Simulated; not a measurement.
System: NiGe, space group Pnma (No. 62).

Starting cell:
```xyz
8
Lattice="5.3967 0.0000 0.0000 0.0000 3.4809 0.0000 0.0000 0.0000 5.8461" Properties=species:S:1:pos:R:3 pbc="T T T"
Ni    5.3658    2.6107    1.1118
Ni    0.0309    0.8702    4.7343
Ni    2.7292    0.8702    4.0349
Ni    2.6675    2.6107    1.8112
Ge    4.3731    2.6107    3.4342
Ge    1.0236    0.8702    2.4119
Ge    3.7219    0.8702    0.5111
Ge    1.6747    2.6107    5.3349
```

Method: all atoms of one element of a crystal moved along a line, all else fixed, by plane-wave density functional theory with PAW datasets, free energies less that of the undisturbed cell, pressure positive in compression; scalar-relativistic. Level: PBE, no spin polarisation.

```json
{"setting": "wave cutoff", "value": "420 eV"}
{"setting": "k mesh", "value": "8×12×8"}
{"setting": "occupations", "value": "Gaussian"}
{"setting": "smearing width", "value": "0.15 eV"}
{"setting": "k shift", "value": "(0, 0, 0) (mesh steps)"}
{"setting": "start", "value": "relaxed"}
{"setting": "moved element", "value": "Ni"}
{"setting": "direction", "value": "(1, 0, 0) (Cartesian unit vector)"}
```

Predict the energy change, force along the direction (sum over moved atoms) and pressure against displacement. The displacement takes the values −0.100, −0.050, 0.000, 0.075 Å.

The energy rises on both sides of the starting structure, which is therefore the lowest of these points. The energy change is 0.1250 eV/cell at displacement −0.100 Å and 0.0703 eV/cell at 0.075 Å; the lowest computed point is at displacement 0.000 Å (0.0000 eV/cell), and no other minimum shows among the points. The force along the direction (sum over moved atoms) falls from 2.50 eV/Å at displacement −0.100 Å to −1.87 eV/Å at 0.075 Å, and changes sign near 0.000 Å. The pressure goes from 0.635 GPa at displacement −0.100 Å to 0.347 GPa at 0.075 Å, not monotonically, with a low of −0.023 GPa at 0.000 Å.

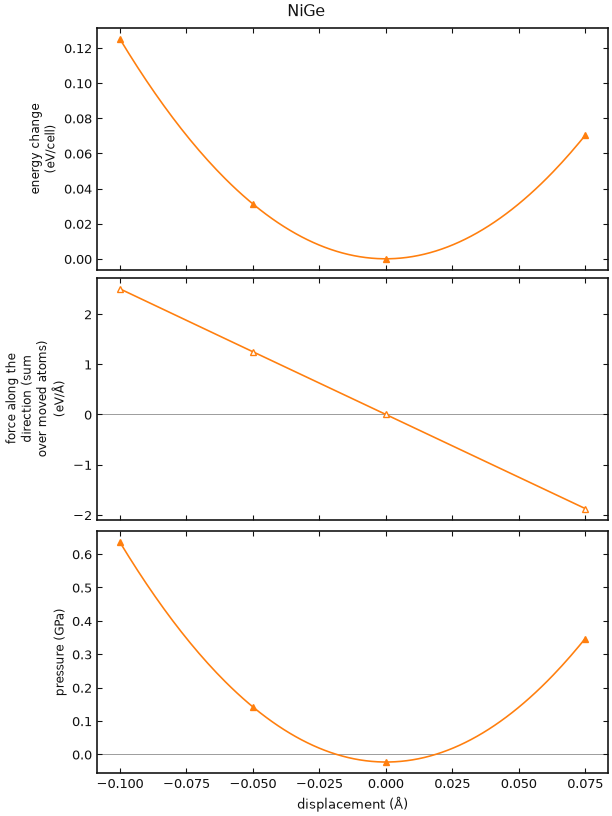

Keep in mind: no spin polarisation, a magnetic state may lie lower.

Cost: 4 of the runs behind this (PBE single point; inputs of 8 atoms) took 1.8 to 3.2 min of wall time each, on 2 threads of AMD EPYC (Zen 3). Launch command: `dft run input.yaml --threads 2 --pin off --max-ram 5120MiB --backend cpu --events-out ev --progress --plain --runs-dir out`. The hosts were shared, and the program was a development build.
